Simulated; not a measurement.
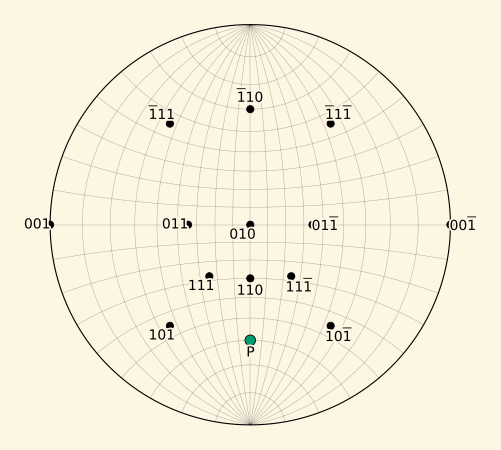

Crystal: BiPt, a calculation's input that goes back to an entry of the Crystallography Open Database (an earlier step may have relaxed or displaced it). Stereographic projection of plane normals (upper hemisphere) centred on (0 1 0). Geometry calculated from the standardised cell; symmetry tolerance 0.002 Å.

a = 4.428 Å, b = 4.428 Å, c = 5.572 Å, α = 90.00°, β = 90.00°, γ = 120.00°.

Index the pole marked P.

Answer. P is (1 0 0), in four indices (1 0 −1 0), 60.0° from the centre.

What is the angle between the normals of (1 0 −1) and (0 0 −1), and what are their d_hkl = 1/|g|?

Answer. 55.5°; d = 3.159 Å and 5.572 Å.

Cost: the PBE single point behind this (4 atoms in its input) took 50 s of wall time on one thread of Intel Xeon 6975P-C (Granite Rapids). The host was shared with other jobs. The program was a development build.
